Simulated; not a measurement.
Given this structure:

```cif
data_structure
_symmetry_space_group_name_H-M 'I 4/m m m'
_symmetry_Int_Tables_number 139
_cell_length_a 4.0612
_cell_length_b 4.0612
_cell_length_c 13.0603
_cell_angle_alpha 90.000
_cell_angle_beta 90.000
_cell_angle_gamma 90.000
_cell_volume 215.41
loop_
_atom_site_label
_atom_site_type_symbol
_atom_site_symmetry_multiplicity
_atom_site_Wyckoff_symbol
_atom_site_fract_x
_atom_site_fract_y
_atom_site_fract_z
_atom_site_occupancy
Ba1 Ba 2 a 0.00000 0.00000 0.00000 1
As1 As 4 e 0.00000 0.00000 0.35476 1
Rh1 Rh 4 d 0.00000 0.50000 0.25000 1
```

Before looking at a picture, describe the arrangement of atoms.

It has the composition BaAs2Rh2. It is body-centred tetragonal, space group I4/mmm (No. 139). It belongs to the family called ThCr₂Si₂ type. The cell comprises 2 formula units: 2 Ba, 4 As, 4 Rh. Each Ba atom is coordinated by eight As in a cubic arrangement at 3.44 Å. Each As atom has four Rh and four Ba (2.45 Å to Rh, 3.44 Å to Ba) around it. Each Rh atom is coordinated by four As in a tetrahedral arrangement at 2.45 Å. Not all metal-metal contacts are counted. With all bonds counted the structure is a three-dimensional framework. Leaving out the bonds to Ba, what remains is AsRh layers parallel to (001).

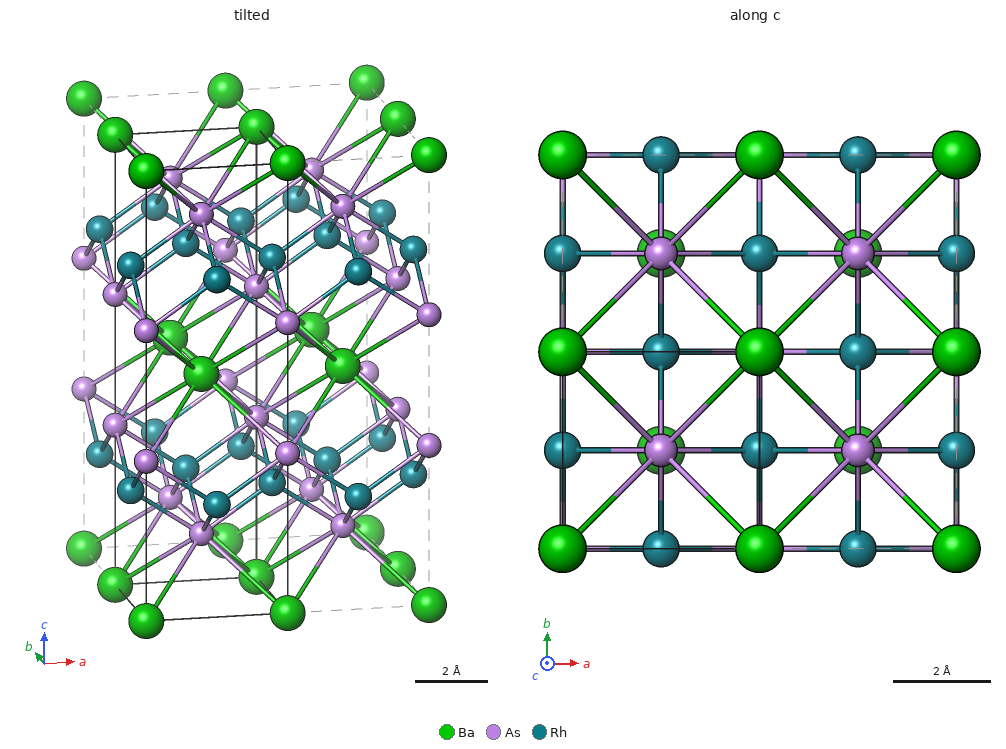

Structure drawing (ball-and-stick), viewed slightly off an axis and along the c axis. A block of 2×2×1 cells is shown, with one conventional unit cell in solid outline.

The initial geometry was a structure listed in the Materials Project. Earlier steps of the study may have refined or changed the cell and positions. It was set up as input for a calculation with the program.

The LDA+D3(BJ)+ATM single point behind this (5 atoms in its input) lasted 19 s of wall time on one thread of Arm Neoverse N1. Command: `dft run input.yaml --threads 1 --pin off --max-ram 1331MiB --backend cpu --events-out ev --progress --plain --runs-dir out`. The host was shared with other jobs. The program was a development build.
